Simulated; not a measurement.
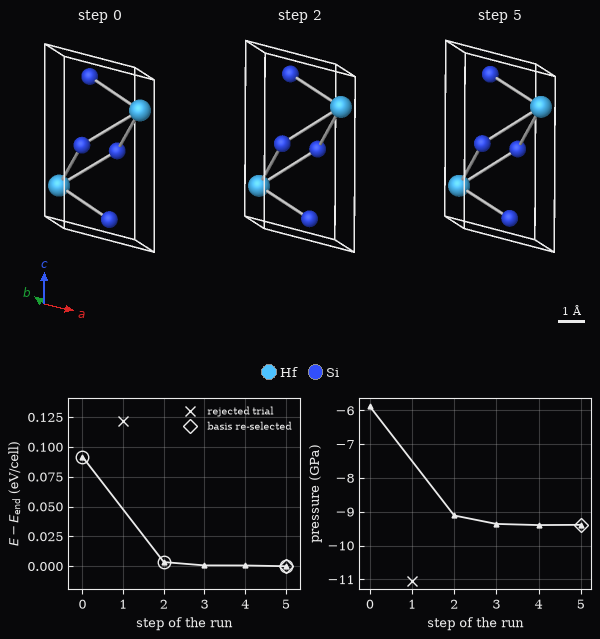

Frames of a relaxation of solid HfSi$_{2}$ (set up in Cmcm), marked on the history of the run. Style: ball-and-stick. Shown: the cell of the calculation, slightly off an axis.

Case: film's bulk on the substrate's plane, third vector and atoms relaxed.

Method: DFT LDA, scalar-relativistic, plane waves, PAW. Settings: plane-wave cutoff 420 eV; k-point mesh 9 × 9 × 5; occupations gaussian; smearing width 0.1 eV; no spin polarisation; cell relaxed at fixed a, b, gamma; force threshold 0.01 eV/Å; at most 50 steps.

What happens along the run?

The largest moves relative to the cell, 0.037 Å, are those of Hf atoms. Largest moves by element: Hf 0.037 Å, Si 0.036 Å. The volume changes by +2.2 %, with a = b unchanged at 3.820 Å, c 6.936 → 7.076 Å (+2.0 %), β 106.0° → 105.7°. Some distances before and after: Si–Si 2.410 → 2.474 Å, Hf–Si 2.719 → 2.782 Å, Hf–Si 2.862 → 2.895 Å, Hf–Si 2.781 → 2.768 Å. Bond angles that change, for instance: Hf–Si–Hf 89.1° → 87.0°. The space group stays Cmcm (No. 63). After 3 accepted moves (5 points after the start) the energy has fallen by 91.8 meV per cell of the calculation. Largest force component: 0.87 eV/Å at the start, 0.0013 eV/Å at the end. Pressure: −5.88 GPa at the start and −9.38 GPa at the end. The line search rejected the trial step at point 1 of the run, counted from 0. The SCF was repeated once at an unchanged geometry on a basis and grid sized afresh for the cell, which shifted the energy by 0.6 meV per cell of the calculation at most. The run took 19 s on 4 threads of AMD EPYC 9R45 96-Core Processor (Zen 5) (shared host), peak memory 0.7 GiB. From step 0 to 2: Hf atoms move most (0.04 Å), volume +2.1 %, energy −88.3 meV per cell of the calculation. From step 2 to 5: Si atoms move most (0.02 Å), volume +0.1 %, energy −3.5 meV per cell of the calculation.

| step | E − E(0), meV/atom | largest force component, eV/Å | pressure, GPa | volume, Å³/atom | note |
| --- | --- | --- | --- | --- | --- |
| 0 | 0.00 | 0.8676 | -5.88 | 16.214 |  |
| 1 | 4.99 | 1.1652 | -11.04 | 16.892 | rejected |
| 2 | -14.72 | 0.1491 | -9.11 | 16.549 |  |
| 3 | -15.19 | 0.0212 | -9.36 | 16.564 |  |
| 4 | -15.20 | 0.0013 | -9.39 | 16.566 |  |
| 5 | -15.31 | 0.0013 | -9.38 | 16.566 | same geometry, new basis |
